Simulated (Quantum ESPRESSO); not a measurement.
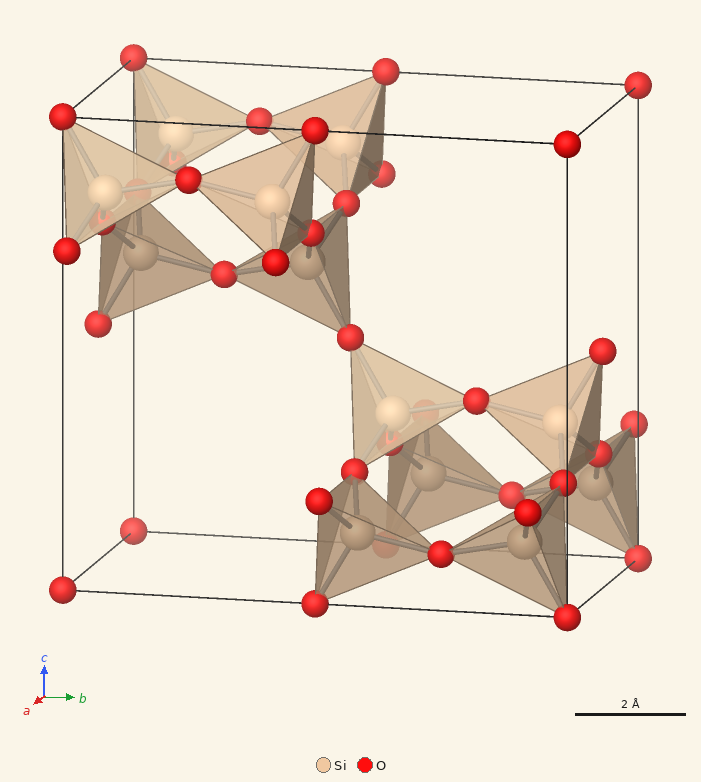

**Figure 1.** The structure as given in the input (polyhedral view of the cell 2 times as large as that of the calculation, set on its symmetry axes, seen slightly off an axis; polyhedra are completed across the faces of the cell).

Run report: SiO2, single-point calculation (part 1 of 2)

- system: SiO2 (Imma, 12 atoms in the cell)
- method: Kohn-Sham DFT of a periodic cell, rPW86PBE with rVV10, SG15 PBE 1.2, no spin polarisation (Quantum ESPRESSO 7.5)

The structure derives from a Materials Project entry.

### The program's output
```
This program is part of the open-source Quantum ESPRESSO suite
     for quantum simulation of materials; please cite
         "P. Giannozzi et al., J. Phys.:Condens. Matter 21 395502 (2009);
         "P. Giannozzi et al., J. Phys.:Condens. Matter 29 465901 (2017);
         "P. Giannozzi et al., J. Chem. Phys. 152 154105 (2020);
          URL
     in publications or presentations arising from this work. More details at

     IMPORTANT: XC functional enforced from input :
     Exchange-correlation= RVV10
                           (   1   4  13   4  26   0   0)
     Any further DFT definition will be discarded
     Please, verify this is what you really want

     G-vector sticks info
     --------------------
     sticks:   dense  smooth     PW     G-vecs:    dense   smooth      PW
     Sum        2735    2735    757               119011   119011   17709

     Using Slab Decomposition

     bravais-lattice index     =           11
     lattice parameter (alat)  =       9.9148  a.u.
     unit-cell volume          =    1502.4159 (a.u.)^3
     number of atoms/cell      =           12
     number of atomic types    =            2
     number of electrons       =        64.00
     number of Kohn-Sham states=           43
     kinetic-energy cutoff     =      70.0000  Ry
     charge density cutoff     =     280.0000  Ry
     scf convergence threshold =      2.4E-09
     mixing beta               =       0.5000
     number of iterations used =            8  plain     mixing
     Exchange-correlation= RVV10
                           (   1   4  13   4  26   0   0)

     celldm(1)=   9.914775  celldm(2)=   1.820870  celldm(3)=   1.693140
     celldm(4)=   0.000000  celldm(5)=   0.000000  celldm(6)=   0.000000

     crystal axes: (cart. coord. in units of alat)
               a(1) = (   0.500000   0.910435   0.846570 )
               a(2) = (  -0.500000   0.910435   0.846570 )
               a(3) = (  -0.500000  -0.910435   0.846570 )

     reciprocal axes: (cart. coord. in units 2 pi/alat)
               b(1) = (  1.000000  0.000000  0.590619 )
               b(2) = ( -1.000000  0.549188  0.000000 )
               b(3) = (  0.000000 -0.549188  0.590619 )

     PseudoPot. # 1 for Si read from file:
     Si_ONCV_PBE-1.2.upf
     Pseudo is Norm-conserving, Zval =  4.0
     Generated using ONCVPSP code by D. R. Hamann
     Using radial grid of  602 points,  4 beta functions with:
                l(1) =   0
                l(2) =   0
                l(3) =   1
                l(4) =   1

     PseudoPot. # 2 for O  read from file:
     O_ONCV_PBE-1.2.upf
     Pseudo is Norm-conserving, Zval =  6.0
     Generated using ONCVPSP code by D. R. Hamann
     Using radial grid of  602 points,  4 beta functions with:
                l(1) =   0
                l(2) =   0
                l(3) =   1
                l(4) =   1

     atomic species   valence    mass     pseudopotential
     Si                4.00    28.08500     Si( 1.00)
     O                 6.00    15.99900     O ( 1.00)

      8 Sym. Ops., with inversion, found ( 4 have fractional translation)

   Cartesian axes

     site n.     atom                  positions (alat units)
         1        Si     tau(   1) = (  -0.5000000   0.1540527   1.1090997  )
         2        Si     tau(   2) = (  -0.5000000   0.7563821   1.1090997  )
         3        Si     tau(   3) = (   0.0000000   0.1540527   1.4306096  )
         4        Si     tau(   4) = (   0.0000000   0.7563821   1.4306096  )
         5        O      tau(   5) = (   0.0000000   0.0000000   0.0000000  )
         6        O      tau(   6) = (  -0.5000000   0.0000000   0.8465698  )
         7        O      tau(   7) = (  -0.7500000   0.0786168   1.2698547  )
         8        O      tau(   8) = (  -0.2500000   0.8318180   1.2698547  )
         9        O      tau(   9) = (  -0.2500000  -0.0786168   0.4232849  )
        10        O      tau(  10) = (  -0.2500000   0.0786168   1.2698547  )
        11        O      tau(  11) = (   0.0000000   0.4552174   1.4911292  )
        12        O      tau(  12) = (  -0.5000000   0.4552174   1.0485802  )

     number of k points=    27  Methfessel-Paxton smearing, width (Ry)=  0.0147
                       cart. coord. in units 2pi/alat
        k(    1) = (   0.0000000   0.0000000   0.0000000), wk =   0.0160000
        k(    2) = (   0.0000000  -0.1098376   0.1181238), wk =   0.0640000
        k(    3) = (   0.0000000  -0.2196753   0.2362475), wk =   0.0640000
        k(    4) = (  -0.2000000   0.1098376   0.0000000), wk =   0.0640000
        k(    5) = (  -0.2000000  -0.0000000   0.1181238), wk =   0.0640000
        k(    6) = (  -0.2000000  -0.1098376   0.2362475), wk =   0.1280000
        k(    7) = (  -0.2000000   0.3295129  -0.2362475), wk =   0.1280000
        k(    8) = (  -0.2000000   0.2196753  -0.1181238), wk =   0.1280000
        k(    9) = (  -0.4000000   0.2196753   0.0000000), wk =   0.0640000
        k(   10) = (  -0.4000000   0.1098376   0.1181238), wk =   0.1280000
        k(   11) = (  -0.4000000  -0.0000000   0.2362475), wk =   0.0640000
        k(   12) = (  -0.4000000   0.4393505  -0.2362475), wk =   0.1280000
        k(   13) = (  -0.4000000   0.3295129  -0.1181238), wk =   0.1280000
        k(   14) = (   0.0000000  -0.0000000   0.2362475), wk =   0.0320000
        k(   15) = (   0.0000000  -0.1098376   0.3543713), wk =   0.0640000
        k(   16) = (   0.0000000   0.3295129  -0.1181238), wk =   0.0640000
        k(   17) = (   0.0000000   0.2196753   0.0000000), wk =   0.0320000
        k(   18) = (  -0.2000000  -0.0000000   0.3543713), wk =   0.0640000
        k(   19) = (  -0.2000000   0.4393505  -0.1181238), wk =   0.1280000
        k(   20) = (  -0.2000000   0.3295129   0.0000000), wk =   0.0640000
        k(   21) = (   0.6000000  -0.3295129   0.2362475), wk =   0.1280000
        k(   22) = (   0.6000000   0.0000000  -0.1181238), wk =   0.0640000
        k(   23) = (   0.6000000  -0.1098376   0.0000000), wk =   0.0640000
        k(   24) = (   0.4000000  -0.0000000   0.0000000), wk =   0.0320000
        k(   25) = (   0.0000000  -0.0000000   0.4724950), wk =   0.0320000
        k(   26) = (   0.0000000   0.4393505  -0.0000000), wk =   0.0320000
        k(   27) = (   0.8000000   0.0000000  -0.0000000), wk =   0.0320000

     Dense  grid:   119011 G-vectors     FFT dimensions: (  72,  72,  72)

     Initial potential from superposition of free atoms

     starting charge      63.8075, renormalised to      64.0000

     negative rho (up, down):  1.317E-06 0.000E+00

Carrying out rVV10 run using the following parameters:
Nqs =      20    Nr_points =    1024   r_max =   100.000
b_value =  6.30000    beta =  0.00901
     q_mesh =  0.00010000  0.00030000  0.00058939  0.00100810
               0.00161396  0.00249058  0.00375900  0.00559430
               0.00824984  0.01209221  0.01765183  0.02569619
               0.03733578  0.05417739  0.07854596  0.11380545
               0.16482331  0.23864234  0.34545298  0.50000000

Gradients computed in Reciprocal space

     Starting wfcs are random

     Self-consistent Calculation

     iteration #  1     ecut=    70.00 Ry     beta= 0.50
     Davidson diagonalization with overlap
     ethr =  1.00E-02,  avg # of iterations = 11.1

     total energy              =    -288.33446419 Ry
     estimated scf accuracy    <       2.64320411 Ry

     iteration #  2     ecut=    70.00 Ry     beta= 0.50
     Davidson diagonalization with overlap
     ethr =  4.13E-03,  avg # of iterations =  2.0

     total energy              =    -288.94295240 Ry
     estimated scf accuracy    <       0.09672237 Ry

     iteration #  3     ecut=    70.00 Ry     beta= 0.50
     Davidson diagonalization with overlap
     ethr =  1.51E-04,  avg # of iterations =  8.1

     total energy              =    -288.95454360 Ry
     estimated scf accuracy    <       0.01754435 Ry

     iteration #  4     ecut=    70.00 Ry     beta= 0.50
     Davidson diagonalization with overlap
     ethr =  2.74E-05,  avg # of iterations =  5.8

     total energy              =    -288.95654129 Ry
     estimated scf accuracy    <       0.00440746 Ry

     iteration #  5     ecut=    70.00 Ry     beta= 0.50
     Davidson diagonalization with overlap
     ethr =  6.89E-06,  avg # of iterations =  5.0

     total energy              =    -288.95694213 Ry
     estimated scf accuracy    <       0.00027602 Ry

     iteration #  6     ecut=    70.00 Ry     beta= 0.50
     Davidson diagonalization with overlap
     ethr =  4.31E-07,  avg # of iterations =  5.0

     total energy              =    -288.95706224 Ry
     estimated scf accuracy    <       0.00003124 Ry

     iteration #  7     ecut=    70.00 Ry     beta= 0.50
     Davidson diagonalization with overlap
     ethr =  4.88E-08,  avg # of iterations =  2.0

     total energy              =    -288.95706936 Ry
     estimated scf accuracy    <       0.00000099 Ry

     iteration #  8     ecut=    70.00 Ry     beta= 0.50
     Davidson diagonalization with overlap
     ethr =  1.55E-09,  avg # of iterations =  2.0

     total energy              =    -288.95706909 Ry
     estimated scf accuracy    <       0.00000148 Ry

     iteration #  9     ecut=    70.00 Ry     beta= 0.50
     Davidson diagonalization with overlap
     ethr =  1.55E-09,  avg # of iterations =  2.0

     total energy              =    -288.95706928 Ry
     estimated scf accuracy    <       0.00000004 Ry

     iteration # 10     ecut=    70.00 Ry     beta= 0.50
     Davidson diagonalization with overlap
     ethr =  6.79E-11,  avg # of iterations =  3.0

     total energy              =    -288.95706930 Ry
     estimated scf accuracy    <          6.6E-09 Ry

     iteration # 11     ecut=    70.00 Ry     beta= 0.50
     Davidson diagonalization with overlap
     ethr =  1.03E-11,  avg # of iterations =  1.0

     total energy              =    -288.95706930 Ry
     estimated scf accuracy    <          2.6E-09 Ry

     iteration # 12     ecut=    70.00 Ry     beta= 0.50
     Davidson diagonalization with overlap
     ethr =  4.09E-12,  avg # of iterations =  2.0

     End of self-consistent calculation

          k = 0.0000 0.0000 0.0000 ( 14923 PWs)   bands (ev):

   -19.9811 -19.0709 -18.5980 -18.5393 -17.9997 -17.9469 -17.9349 -17.9220
    -9.4134  -8.9934  -8.4098  -6.3136  -6.1903  -6.1629  -6.1176  -5.6467
    -3.9879  -3.7330  -3.1788  -3.1323  -2.7187  -2.6751  -2.6614  -2.6536
    -1.9954  -1.9889  -1.9620  -1.7963  -1.5955  -1.2820  -1.0006  -0.5671
     4.6360   7.5412   8.2137   8.3252   8.4348   8.5162   9.0077   9.3398
     9.3741   9.8402  10.0188

          k = 0.0000-0.1098 0.1181 ( 14871 PWs)   bands (ev):

   -19.9394 -19.1846 -18.6761 -18.3879 -17.9881 -17.9490 -17.9325 -17.9252
    -9.5796  -9.0483  -8.1032  -6.3745  -6.1937  -6.1223  -6.1162  -5.6943
    -3.9639  -3.7298  -3.2176  -3.0935  -2.7992  -2.6882  -2.6651  -2.6407
    -2.1839  -2.0565  -2.0008  -1.7440  -1.3806  -1.2106  -0.9821  -0.5994
     4.8499   7.1661   8.0103   8.3924   8.4816   8.7622   9.0831   9.3734
     9.3955   9.6416   9.9477

          k = 0.0000-0.2197 0.2362 ( 14862 PWs)   bands (ev):

   -19.8467 -19.3719 -18.7005 -18.2741 -17.9582 -17.9517 -17.9349 -17.9297
    -9.7955  -9.0562  -7.7101  -6.5047  -6.1761  -6.1358  -6.0251  -5.8034
    -3.9153  -3.7247  -3.2198  -3.1185  -2.9543  -2.6877  -2.6646  -2.5969
    -2.3568  -2.1541  -2.0140  -1.7445  -1.1382  -1.1313  -0.8981  -0.6858
     5.4191   6.3160   8.0675   8.4584   8.6433   8.7248   9.0985   9.4123
     9.5145   9.6782   9.9482

          k =-0.2000 0.1098 0.0000 ( 14868 PWs)   bands (ev):

   -19.8861 -19.0076 -18.8451 -18.5083 -17.9906 -17.9441 -17.9344 -17.9248
    -9.3879  -8.5964  -8.5093  -6.3764  -6.2509  -6.1894  -6.0792  -5.6336
    -3.9686  -3.7990  -3.3133  -3.0522  -2.8641  -2.6936  -2.6716  -2.4917
    -2.1848  -2.0179  -1.9879  -1.7323  -1.5848  -1.4418  -0.9129  -0.7872
     5.0728   7.5321   8.0917   8.4935   8.6361   9.0111   9.1184   9.1504
     9.5238   9.7562   9.8860

          k =-0.2000-0.0000 0.1181 ( 14852 PWs)   bands (ev):

   -19.8821 -19.0809 -18.7030 -18.5811 -17.9913 -17.9404 -17.9365 -17.9258
    -9.1268  -9.1226  -8.2313  -6.3928  -6.2099  -6.1655  -6.1285  -5.6469
    -3.9780  -3.7924  -3.2678  -3.1052  -2.9386  -2.6608  -2.6262  -2.5000
    -2.1375  -2.0097  -1.9528  -1.8106  -1.5349  -1.4674  -0.9295  -0.7925
     5.0837   7.4836   8.2985   8.4242   8.5094   8.9278   8.9887   9.1844
     9.6142   9.6674   9.9325

          k =-0.2000-0.1098 0.2362 ( 14859 PWs)   bands (ev):

   -19.8029 -19.2614 -18.7842 -18.3949 -17.9781 -17.9421 -17.9348 -17.9305
    -9.5421  -8.9420  -7.8221  -6.5788  -6.2260  -6.1353  -6.0213  -5.7377
    -3.9518  -3.8091  -3.2089  -3.0994  -3.0688  -2.7309  -2.6095  -2.4956
    -2.2698  -2.1031  -1.9913  -1.8238  -1.3673  -1.2569  -0.9420  -0.8075
     5.4780   6.9465   8.0850   8.3775   8.6577   8.7189   9.0352   9.3398
     9.5899   9.7268   9.8500

          k =-0.2000 0.3295-0.2362 ( 14856 PWs)   bands (ev):

   -19.7372 -19.3599 -18.8325 -18.3141 -17.9589 -17.9540 -17.9338 -17.9305
    -9.7216  -8.8158  -7.6466  -6.6899  -6.2761  -6.1154  -5.8789  -5.8469
    -3.9125  -3.8395  -3.2102  -3.1257  -2.9958  -2.8670  -2.5843  -2.4762
    -2.3535  -2.1812  -2.0110  -1.8015  -1.3342  -1.1110  -0.9296  -0.8197
     6.0360   6.2661   8.1931   8.2938   8.6001   8.7324   9.1332   9.2958
     9.6226   9.7947   9.8553

          k =-0.2000 0.2197-0.1181 ( 14850 PWs)   bands (ev):

   -19.8133 -19.2027 -18.8675 -18.3603 -17.9751 -17.9484 -17.9326 -17.9282
    -9.6436  -8.7080  -7.9865  -6.5441  -6.2813  -6.1292  -6.0017  -5.7084
    -3.9304  -3.8259  -3.2967  -3.0046  -2.9158  -2.8746  -2.6258  -2.4639
    -2.3175  -2.1412  -2.0091  -1.7677  -1.4492  -1.1946  -0.9171  -0.7988
     5.4435   7.0127   8.0009   8.4803   8.5987   8.8807   9.1213   9.2515
     9.5723   9.8317   9.9675

          k =-0.4000 0.2197 0.0000 ( 14887 PWs)   bands (ev):

   -19.6195 -19.2386 -18.8400 -18.6372 -17.9706 -17.9551 -17.9293 -17.9289
    -9.1438  -8.7883  -7.7816  -6.9426  -6.1854  -6.1741  -5.9278  -5.7171
    -3.9635  -3.9327  -3.3305  -3.1871  -2.9063  -2.7764  -2.5466  -2.3149
    -2.3004  -2.2243  -1.9979  -1.9467  -1.7039  -1.2920  -1.0804  -0.8947
     6.1640   7.3232   8.2259   8.3028   8.4706   8.6954   9.1306   9.2010
     9.8490   9.9840  10.0271

          k =-0.4000 0.1098 0.1181 ( 14873 PWs)   bands (ev):

   -19.6632 -19.1385 -18.8504 -18.6838 -17.9798 -17.9484 -17.9314 -17.9260
    -9.0696  -8.7750  -7.9711  -6.7977  -6.2535  -6.1098  -6.0063  -5.6799
    -3.9922  -3.9015  -3.3280  -3.2298  -2.9935  -2.6088  -2.5539  -2.4057
    -2.2744  -2.1658  -1.9919  -1.9266  -1.6139  -1.3459  -1.2280  -0.8269
     6.0247   7.4670   8.0661   8.1740   8.6461   8.8972   9.0045   9.2905
     9.6128  10.0219  10.0957

          k =-0.4000-0.0000 0.2362 ( 14862 PWs)   bands (ev):

   -19.6369 -19.0921 -19.0402 -18.5641 -17.9818 -17.9438 -17.9344 -17.9246
    -9.3003  -8.4985  -7.9598  -6.8158  -6.3010  -6.0510  -6.0264  -5.7035
    -3.9958  -3.9160  -3.2870  -3.2777  -3.0303  -2.5715  -2.5425  -2.4468
    -2.3003  -2.2413  -1.9622  -1.8893  -1.4708  -1.4419  -1.2181  -0.7900
     6.2041   7.4725   7.6321   8.1648   8.5227   8.5422   9.0667   9.6757
     9.7063  10.0335  10.1431

          k =-0.4000 0.4394-0.2362 ( 14855 PWs)   bands (ev):

   -19.5547 -19.2767 -19.0026 -18.4972 -17.9752 -17.9468 -17.9338 -17.9261
    -9.4194  -8.4899  -7.6635  -7.0317  -6.2884  -6.0524  -5.9366  -5.7676
    -3.9962  -3.9276  -3.3000  -3.2138  -3.0405  -2.6522  -2.5232  -2.4636
    -2.3453  -2.2325  -1.9980  -1.8889  -1.5491  -1.3249  -1.1238  -0.8101
     6.6775   7.1263   7.3717   7.9933   8.5389   8.8101   8.9894   9.5847
     9.7369   9.9067  10.0913

          k =-0.4000 0.3295-0.1181 ( 14861 PWs)   bands (ev):
```

Run time: the Quantum ESPRESSO run behind this (12 atoms in its input) took 8.8 min on one thread of Arm Neoverse V2. The host was shared with other jobs.
